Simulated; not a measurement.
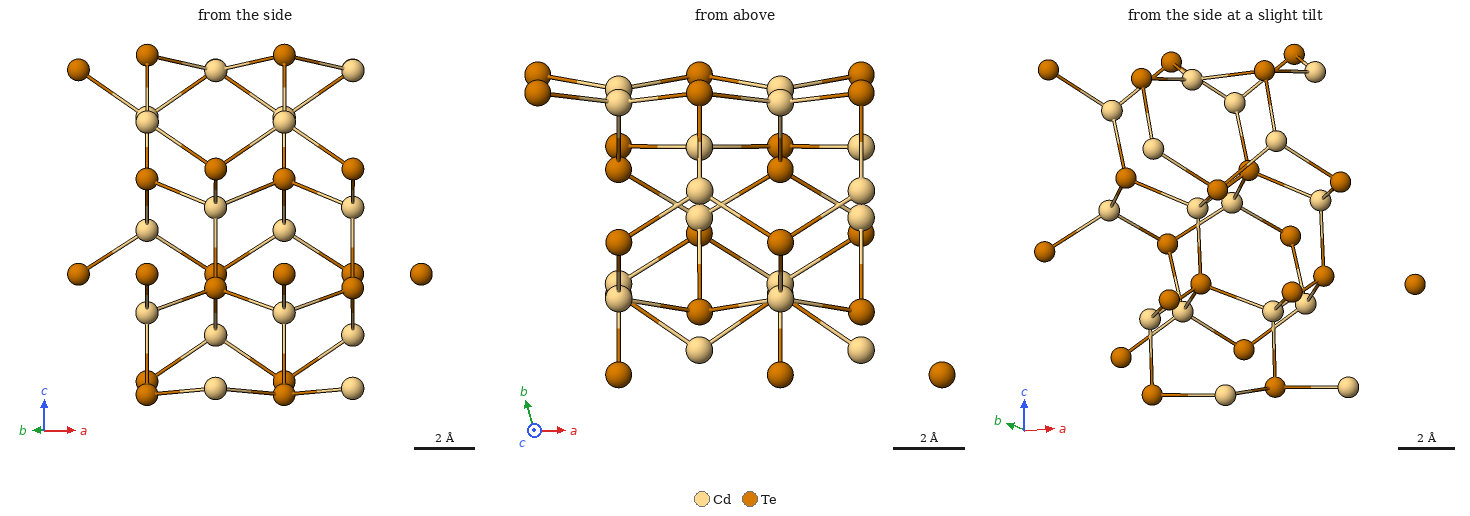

A ball-and-stick picture of a periodic slab, seen from the side, from above and from the side at a slight tilt. The surface normal points up in side views; the vacuum is left out. 2×1 cells are drawn in the plane, with atoms at the edges repeated.

The cell holds 8 Cd, 8 Te. The slab was cut from bulk CdTe (P6_3mc).

How thick is it?

About 11 Å from the lowest to the highest atom.

Give the Miller indices of the face.

(1 0 1).

Method used: DFT PBEsol, scalar-relativistic, plane waves, PAW. It ran with an energy cutoff of 420 eV, a 6×3×1 grid in reciprocal space, Gaussian smearing of 0.05 eV, no spin polarisation.

Place the band edges on the vacuum scale of the top face.

The valence edge lies 4.32 eV below it (ionisation potential) and the conduction edge 3.82 eV (electron affinity). These are Kohn-Sham band edges, only estimates of the true removal and addition energies, and on cut faces they can belong to dangling-bond states in place of the bulk bands.

The model was built from a structure based on an entry of the Materials Project, from which, or from its relaxed cell, a slab was cut. The atoms were relaxed in a fixed cell with DFT PBEsol, scalar-relativistic, plane waves, PAW.

Cost: the PBEsol relaxation behind this (16 atoms in its input) took 98 min (wall time) on 2 threads of Intel Xeon at 2.5 GHz (Skylake/Cascade Lake), with a peak memory of 3 GiB. Command: `dft run input.yaml --threads 2 --pin off --max-ram 5120MiB --backend cpu --events-out ev --progress --plain --runs-dir out`. The host was shared, so the time is rough. The program was a development build.
